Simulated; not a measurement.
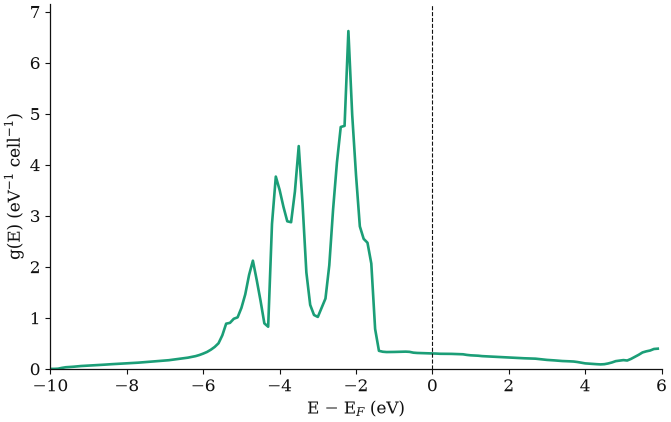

Density of states. Energies are counted from the Fermi level.

System: Cu, space group I4/mmm, 1 atom in the primitive cell, volume scaled by a factor 0.96; a = 2.847 Å, c = 2.715 Å (tetragonal axes).

PBE-LYP, all-electron LAPW, Dirac moment of small components, collinear spin, ferromagnetic start that ends with little or no moment, no spin-orbit coupling, 13×13×13 k mesh in the self-consistent step, Fermi-Dirac smearing of 0.15 eV.

**What is the density of states at the Fermi level?**

It is a metal. The density of states at the Fermi level is about 0.3 per eV and cell (mean within 0.25 eV).

The density of states comes from the program's own step for it, whose mesh and broadening can differ from those of the self-consistent step. The cell is at 25 GPa in this functional. This isn't the form of Cu at room conditions, which is fcc.

The run behind this needed 30 s (wall time) on one thread of Intel Xeon Platinum 8488C (Sapphire Rapids), with a peak memory of 0.48 GiB. The host was shared, and the program was a development build.
